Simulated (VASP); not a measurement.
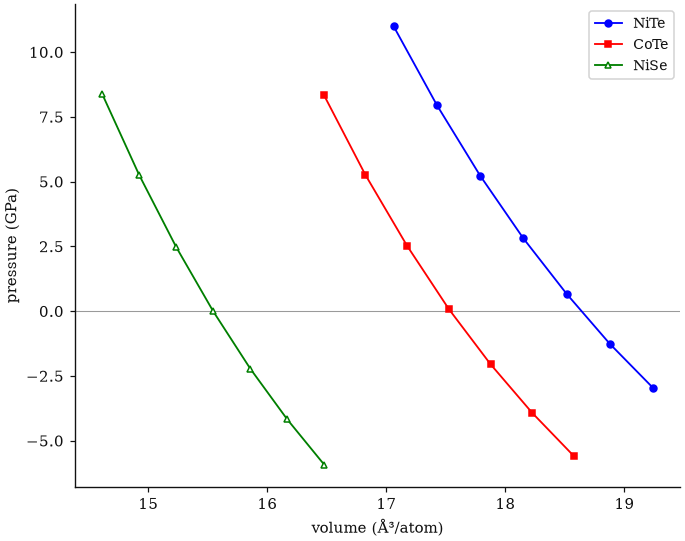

Caption: Pressure against volume, with one curve for each compound, for CoTe, NiSe and NiTe (all in space group P6_3/mmc (No. 194)).

The fitted equilibrium volumes, smallest first, are NiSe 15.545, CoTe 17.537, NiTe 18.635 Å³/atom. The fitted bulk moduli, smallest first, are NiTe 100.4, CoTe 113.2, NiSe 116.9 GPa. For NiTe, the pressure falls from 10.99 GPa at volume 17.06 Å³/atom to −2.96 GPa at 19.24 Å³/atom, and changes sign near 18.64 Å³/atom. For CoTe, the pressure falls from 8.36 GPa at volume 16.47 Å³/atom to −5.60 GPa at 18.58 Å³/atom, and changes sign near 17.54 Å³/atom. For NiSe, the pressure falls from 8.38 GPa at volume 14.61 Å³/atom to −5.93 GPa at 16.48 Å³/atom, and changes sign near 15.54 Å³/atom.

Calculation (VASP 6.6.1): plane-wave DFT, collinear spins; energies at scaled volumes of the given cell, shape and fractions fixed, counted from the fit's minimum, third-order Birch-Murnaghan fit. Level: PBE, collinear spin.

k mesh 8×8×5; occupations Fermi–Dirac; smearing width 0.05 eV; potentials VASP PAW PBE potentials, recommended; wave cutoff 520 eV.

Limits of the calculation: shape and atomic fractions are frozen while scaling, which makes layered, chain and framework solids too stiff.

Wall time of the runs with 4 atoms in the input: PBE equation of state (20 runs), 60 s to 12 min each; PBE single point (3 runs), 61 s to 2.1 min each. They ran on one MPI rank of various AMD EPYC and Intel Xeon processors. Launch command: `mpirun -np 1 vasp_std > vasp.out`. Each time covers all that its run computed. The hosts were shared with other jobs, which can slow a run.
